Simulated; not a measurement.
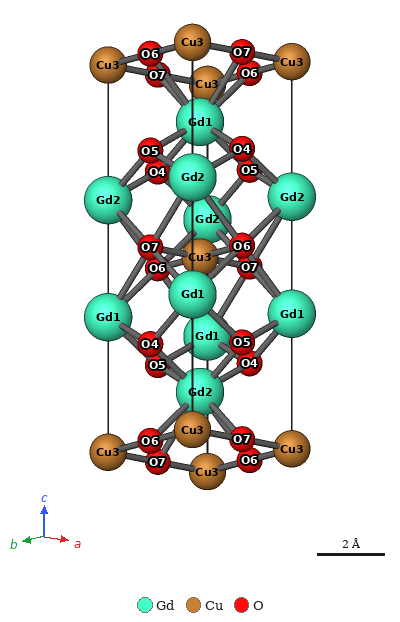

Fig. 1: The structure (ball-and-stick view of the cell 2 times as large as that of the calculation, set on its symmetry axes, seen at an oblique angle; atoms are numbered from 1 in the order of the input).

Run report: Gd₂CuO₄, band-structure calculation (part 1 of 2)

- system: Gd₂CuO₄ (I4/mmm, 7 atoms in the cell)
- method: DFT PBE+U, scalar-relativistic, plane waves, PAW, Ueff = 6 eV on Gd f; Ueff = 4 eV on Cu d, spin-polarised

The structure derives from an entry of the Crystallography Open Database. Figures and captions count atoms from 1; the log counts them from 0 in places.

## The program's output
```
Warning: checkpoint.read: spin seed differs: saved 3224f3e799c3…, current d249825e8336…; the loaded state replaces the seed-built initial guess (but the starting_ns of a DFT+U solve that opens without the state's occupation matrices), so the run may converge into the producing seed's basin, or, where the symmetry group that follows from this deck's starting moments and starting_ns does not hold the saved magnetisation, lose that magnetisation at its first build. Where atoms have moved since the state was saved, this difference can also decide whether moments are moved with them. A self-consistent run of this deck without the state starts from its starting moments and, under a DFT+U term, its starting_ns
Warning: checkpoint.read: basis.fft_grid_basis: the saved state records [[1, 0, 1], [0, 1, 1], [0, 0, 1]]; without it this run's FFT boxes would lie on [[1, -1, 0], [0, 1, 0], [1, 0, 1]]; this run lays them on the saved basis, on which the saved density and orbitals are stored
Gd: projections on atomic orbitals take those of the free atom [Kr 4d10] 4f7 5s2 5p6 5d1 6s2, of charge +0.00 (hamiltonian.pseudopotentials.projection_atoms); the dataset's partial waves leave at most 2.5e-4 of an orbital's norm unspanned inside its sphere
Cu: projections on atomic orbitals take those of the free atom [Ne] 3s2 3p6 3d10 4s1, of charge +0.00 (hamiltonian.pseudopotentials.projection_atoms); the dataset's partial waves leave at most 2.0e-6 of an orbital's norm unspanned inside its sphere
O: projections on atomic orbitals take those of the free atom [He] 2s2 2p4, of charge +0.00 (hamiltonian.pseudopotentials.projection_atoms); the dataset's partial waves leave at most 1.9e-8 of an orbital's norm unspanned inside its sphere
scf.n_extra_bands = 35 over 40 filled bands (N_el = 79.0): the run solves 75 bands
Engine: dft, x86_64-unknown-linux-gnu
Pseudopotentials: kind: paw
Pseudopotential: Gd, paw, valence charge 18, recommended cutoff 420 eV (normal), Gd.paw
Pseudopotential: Cu, paw, valence charge 19, recommended cutoff 420 eV (normal), Cu.paw
Pseudopotential: O, paw, valence charge 6, recommended cutoff 420 eV (normal), O.paw
Functional definition: PBE
  parameter kappa = 0.804
  parameter beta = 0.06672455060314922
  exchange = pbe_x(kappa = kappa, mu = beta*pi^2/3)
  correlation = pbe_c(beta = beta)
Crystal: 7 atoms, lattice volume = 92.443 Å³
Basis set: ecut = 420 eV, 1809 PW (Γ), FFT grids on a1+a3, a2+a3, a3, exchange–correlation on 54×54×90 points (8 copies of the dense FFT grid, shifted against one another)
Bands: 75, of which v1, the nominal top of the filled ones, is band 40 counted from 1 (39 counted from 0)
Symmetry: 16 space group operations
Space group: I4/mmm (ITA 139), of the structure as read, at distance tolerance 4.5e-5 Å
Magnetic group: BNS 139.531 (UNI 1191), of the structure as read, at distance tolerance 4.5e-5 Å
k-points: 102 of 1000
Non-local potential: Gd, projectors of the file, l = 0: 3, l = 1: 2, l = 2: 2, l = 3: 3
Non-local potential: Cu, projectors of the file, l = 0: 3, l = 1: 2, l = 2: 3, l = 3: 1
Non-local potential: O, projectors of the file, l = 0: 2, l = 1: 2, l = 2: 1
PAW form: soft (Blöchl's): semilocal exchange-correlation on the pseudo side does not see the compensation charge
PAW one-centre angular grid: Gd, 590 points (default); XC on 64 Gauss nodes
PAW one-centre angular grid: Cu, 590 points (default); XC on 64 Gauss nodes
PAW one-centre angular grid: O, 110 points (default); XC on 64 Gauss nodes
Initial density: read from a saved state, or passed on in memory by an earlier SCF of this step, an earlier step, the calling program or the single point that the run made first
Stability of the state it starts from, as read at its close in the collinear treatment: not read, because at the end of the SCF the Hubbard occupations were still held fixed (held_rows); its run was given moments
Starting moments: Σ|m| = 15.13 μB on 3 of 7 sites; this step starts from the density that it was given
Initial wavefunctions: pseudopotential atomic-orbital guess
Functional: x = pbe(κ = 0.804, μ = 0.2195149727645171), c = pbe(β = 0.06672455060314922)
iter 1 solved again at ethr=2.15e-8 eV; its pass at ethr=3.10e-3 eV (dr2=1.70e-5 eV) is discarded
SCF iter   1: F=—  HF=-27566.409629 eV  |F-HF|=—  |Δ(HF+E_count)|=         —  Δρ=3.71e-7 (↑3.71e-7 ↓2.95e-7)  dr2=2.91e-10  dr2_m=6.78e-12  M=13.982 μB ∫|m|=14.195 μB  β_m=0.30  ethr=2.15e-8  ⟨swp⟩=4.0  Hψ=111480  notcnv=0
eigensolver tolerance schedule: the retry pair's looser diagonalisation over-reported the residual by 58476.38 of it (diagonalisation noise at 0.68 of the residual, at the tolerance the schedule requests for it); recorded, not acted on — ethr = c·dr2/N_el stays at c = 1.0e-1
preconditioner: auto → Resta (q_TF=auto, 2.658 Å⁻¹)  ε∞=3.7  [insulator: Δε(μ)=0.168 eV  Ē_g=19.095 eV  σ=0.050 eV  W_gap=0.79  n_scr=32 (ndim 8)  ℏωp=31.6 eV  f_vac=0.030  D(μ)=0.89/eV (n_scr^D=2)  ε∞_Penn≈3.7]
spin=Collinear: Resta preconditioning applied to the charge; magnetization (m = ρ↑ − ρ↓) channel mixes plain (no charge-response kernel on spin).
SCF iter   2: F=-27566.409629 eV  HF=-27566.409629 eV  |F-HF|=2.18e-10  |Δ(HF+E_count)|=   5.72e-8  Δρ=2.94e-7 (↑2.94e-7 ↓2.86e-7)  dr2=2.21e-10  dr2_m=5.48e-13  M=13.982 μB ∫|m|=14.195 μB  ethr=1.00e-12  ⟨swp⟩=11.5  Hψ=83540  notcnv=0
SCF 1 converged in 2 iterations: F = -27566.409629 eV  dr2 = 2.21e-10
  greatest PAW one-centre occupation: 1.000 electrons in one spin orbital (limit 2), on the Cu atom at site 2 (counted from 0), in its partial waves of l = 0
NSCF: frozen V_eff on 130 k-points
NSCF: frozen V_eff on 288 k-points
SCF converged after 2 iterations
Magnetization: 13.9821 μB (46.4911 up, 32.5089 down)
Absolute magnetization: 14.1946 μB (∫|ρ↑−ρ↓|, with the PAW one-centre terms)
Spin contamination: 0.0334 ħ² per cell (⟨S²⟩ above its minimum at these occupations)
Per-site moments (μB) at R_I (Å): [(6.852479898587505, 0.9460377217812099), (6.852479898587503, 0.9460377217812099), (-0.011014837430789971, 0.81003123564), (-0.029164130482729634, 0.9460377217812099), (-0.02916413048272912, 0.9460377217812099), (-0.01445323208461127, 0.81003123564), (-0.014453232084610801, 0.81003123564)]
Free energy (F): -27566.409629 eV
Harris-Foulkes:  -27566.409629 eV  (|F-HF|=2.18e-10)
Internal energy: -27566.408516 eV  (E = F + TS)
E sigma→0 (E₀):  -27566.409072 eV
Entropy (-TS):   -0.001113 eV (-0.159 meV/atom)
Fermi energy:    11.668417 eV
--- Per-component energies (eV) ---
  E_band       = -400.042072
  E_kinetic    = 1808.322078
  E_local      = -9839.742901  (includes V_loc(G=0)·N_el)
  E_nonlocal   = 1158.530986
  E_hartree    = 4167.970710
  E_xc         = -855.077337
  E_vxc        = -1002.940113  (∫ρ·V_xc dr)
  E_hubbard    = 1.137860  (on-site DFT+U / exact-exchange correction)
  E_vhub       = -58.986664  (the Hubbard potential's part of the band-sum identity)
  E_paw        = -15192.538641  (= ΣΔE_a)
  E_vpaw       = -801.177735  (= ΣTr[D̂ρ^β])
  E_aug_tail   = 0.010071  (compensation charges beyond the density's cutoff)
  E_ewald      = -8815.021343
  E_smearing   = -0.001113  (= −TS)
  E_closure    = 0.000000  (closes the sum)
  Σ components = -27566.409629   (vs F -27566.409629, Δ=0.00e0)
--- Forces (eV/Å), atoms counted from 1 ---
  atom   1  Gd     0.00000000    -0.00000000     0.00076445
  atom   2  Gd    -0.00000000     0.00000000    -0.00076445
  atom   3  Cu    -0.00000000    -0.00000000    -0.00000000
  atom   4  O      0.00000000     0.00000000     0.00000000
  atom   5  O     -0.00000000     0.00000000    -0.00000000
  atom   6  O     -0.00000000    -0.00000000    -0.00000000
  atom   7  O     -0.00000000     0.00000000     0.00000000
  max |Σ_I F_I| component: 1.08e-19 eV/Å
--- Stress (GPa, compression-positive) ---
        0.000981      -0.000000       0.000000
       -0.000000       0.000981      -0.000000
        0.000000       0.000000       0.010849
  P = ⅓ Tr σ = 0.0043 GPa (0.043 kbar)
--- Band table (eV; the first three rows and the last of 204) ---
  k-point 0 ↑: bands = ["-99.6422", "-57.1420", "-57.1420", "-56.8072", "-31.2322", "-31.1729", "-9.5382", "-8.6609", "-8.6609", "-8.4872", "-8.4872", "-8.4411", "-5.8335", "-4.8161", "-4.2217", "-3.7185", "6.0812", "6.0812", "6.1242", "6.1620", "6.1660", "6.1660", "6.1781", "6.1781", "6.1905", "6.2090", "6.2131", "6.2131", "6.2480", "6.2539", "7.3565", "7.7821", "7.7821", "8.1136", "8.3070", "8.3070", "8.5884", "8.8634", "8.8634", "9.3042", "9.8122", "9.9542", "10.3848", "10.3848", "10.4434", "11.3676", "11.3676", "14.6579", "15.9265", "16.8028", "17.2752", "18.3033", "19.4035", "19.8740", "19.8740", "20.5756", "20.6213", "20.6213", "20.9578", "21.1668", "22.9840", "24.9294", "24.9294", "25.7651", "25.7651", "26.1774", "27.9186", "30.2839", "31.3580", "31.3580", "31.6240", "32.0991", "33.7668", "33.8690", "34.0669"]
  k-point 1 ↑: bands = ["-99.6422", "-57.1420", "-57.1420", "-56.8072", "-31.2280", "-31.1736", "-9.5053", "-8.7537", "-8.6796", "-8.5855", "-8.5134", "-8.4313", "-5.6890", "-4.8239", "-4.1166", "-3.7159", "6.0797", "6.0888", "6.1076", "6.1485", "6.1595", "6.1655", "6.1749", "6.1764", "6.1827", "6.2048", "6.2091", "6.2134", "6.2444", "6.2589", "7.4101", "7.4678", "7.6547", "8.0948", "8.1789", "8.4273", "8.6223", "8.8301", "8.9366", "9.3347", "9.7515", "10.1797", "10.2399", "10.5440", "10.9044", "10.9402", "11.4049", "15.0935", "16.2101", "16.9245", "17.0026", "18.1741", "19.3146", "19.9749", "20.0381", "20.1043", "20.1663", "20.7942", "21.0548", "21.3137", "22.8448", "24.8922", "24.9766", "25.7602", "25.8052", "27.6337", "28.0860", "30.0833", "30.5977", "30.7424", "32.3189", "32.4869", "32.5417", "33.3333", "33.4392"]
  k-point 2 ↑: bands = ["-99.6422", "-57.1421", "-57.1421", "-56.8072", "-31.2171", "-31.1753", "-9.4421", "-8.9772", "-8.7701", "-8.7078", "-8.5809", "-8.4268", "-5.3843", "-4.8441", "-3.8637", "-3.6757", "6.0703", "6.0784", "6.1030", "6.1184", "6.1443", "6.1573", "6.1594", "6.1719", "6.1767", "6.1980", "6.2058", "6.2202", "6.2326", "6.2634", "6.9552", "7.3092", "7.4374", "7.6194", "7.8962", "8.6620", "8.8052", "8.8568", "9.2553", "9.4975", "9.9905", "10.0662", "10.3047", "10.6102", "10.7078", "11.3974", "11.8644", "16.0000", "16.2672", "16.8266", "17.1165", "18.2373", "19.1711", "19.3143", "19.5330", "20.1285", "20.1372", "20.7593", "20.9964", "21.8177", "23.3503", "24.4127", "24.8426", "25.6235", "26.9200", "28.3650", "28.6709", "29.6137", "30.0294", "31.0918", "31.1793", "31.6950", "31.6982", "32.4448", "33.0336"]
  k-point 101 ↓: bands = ["-99.6562", "-57.1602", "-57.1602", "-56.8118", "-28.1649", "-28.1120", "-7.6135", "-7.1980", "-6.5262", "-6.5262", "-6.2240", "-6.2240", "-4.9475", "-4.8775", "-4.1541", "-3.2875", "7.6219", "7.6219", "8.0388", "8.0968", "8.2839", "8.2839", "8.4695", "8.7007", "9.0568", "9.0568", "9.2290", "9.7164", "10.6835", "10.6835", "10.9437", "10.9437", "10.9496", "15.7079", "16.8848", "17.0422", "17.2433", "17.3670", "17.4453", "17.4453", "17.4824", "17.4914", "17.4914", "17.5599", "17.5599", "17.5788", "17.5911", "17.5911", "17.6613", "17.7554", "17.9230", "19.1331", "19.1989", "19.2602", "20.5141", "20.5141", "21.8534", "21.8534", "22.3156", "23.0656", "25.4419", "25.4419", "25.6265", "25.9712", "25.9712", "26.0018", "29.4764", "29.6657", "29.9521", "31.7377", "32.6690", "32.6690", "33.0828", "34.2567", "34.2721"]
Occupation matrices written to [file]
--- Löwdin populations: 7 sites ---
  site symbol       q [e]    m [muB]
     0     Gd     17.0096     7.0274
     1     Gd     17.0096     7.0274
     2     Cu     18.0050    -0.0109
     3      O      6.6068    -0.0230
     4      O      6.6068    -0.0230
     5      O      6.7751    -0.0115
     6      O      6.7751    -0.0115
  spilling = 0.002684 (of n_electrons = 79.000000)
--- Bader charges: 7 sites ---
  site symbol  charge [e]  shift [e]    m [muB]
     0     Gd      2.0977     0.0009     7.0092
     1     Gd      2.0977     0.0009     7.0092
     2     Cu      0.8643     0.0059    -0.0072
     3      O     -1.3423     0.0009    -0.0114
     4      O     -1.3424     0.0009    -0.0114
     5      O     -1.1875     0.0029    -0.0031
     6      O     -1.1875     0.0029    -0.0031
  estimated error of the sums over rays = 5.2e-4 e
--- Occupation matrices: 3 shells (run DFT+U table (all-electron-ortho-atomic); ε = 5.17e-4) ---
  Gd0 f_4F: site group C4v (4mm)
  Gd0 f_4F up     Tr n = 6.9959  λ = 0.999 0.999 0.999 0.999 1.000 1.000 1.000  [7× z3 0.14 E(0.57)]
  Gd0 f_4F dn     Tr n = 0.0485  λ = 0.004 0.005 0.005 0.005 0.007 0.007 0.017  [xyz 1.00 B2(1.00) | 3× z3 0.33 E(0.67) | 2× x(x2-3y2) 0.50 E(1.00) | z(x2-y2) 1.00 B1(1.00)]
  Gd1 f_4F: site group C4v (4mm)
  Gd1 f_4F up     Tr n = 6.9959  λ = 0.999 0.999 0.999 0.999 1.000 1.000 1.000  [7× z3 0.14 E(0.57)]
  Gd1 f_4F dn     Tr n = 0.0485  λ = 0.004 0.005 0.005 0.005 0.007 0.007 0.017  [xyz 1.00 B2(1.00) | 3× z3 0.33 E(0.67) | 2× x(x2-3y2) 0.50 E(1.00) | z(x2-y2) 1.00 B1(1.00)]
  Cu2 d_3D: site group D4h (4/mmm)
  Cu2 d_3D up     Tr n = 4.7438  λ = 0.786 0.970 0.995 0.995 0.997  [x2-y2 1.00 B1g(1.00) | z2 1.00 A1g(1.00) | 2× xz 0.50 Eg(1.00) | xy 1.00 B2g(1.00)]
  Cu2 d_3D dn     Tr n = 4.7543  λ = 0.796 0.971 0.996 0.996 0.997  [x2-y2 1.00 B1g(1.00) | z2 1.00 A1g(1.00) | 2× xz 0.50 Eg(1.00) | xy 1.00 B2g(1.00)]
  Tr n, λ and their labels are of the run-group-symmetrised matrices; stabiliser: 16 of 32 elements of G0×{1,Θ} (closed), max defect 4.1e-15 at τ = 1.1e-4
```

Cost: the run behind this (7 atoms in its input, 2 SCF iterations) needed 72 s (wall time) on 4 threads of Intel Xeon Platinum 8488C (Sapphire Rapids), with a peak memory of 2.9 GiB. The command was `dft run input.yaml --threads 4 --pin off --max-ram 8192MiB --backend cpu --events-out ev --progress --plain --runs-dir out`. The host was shared with other jobs. The program was a development build.
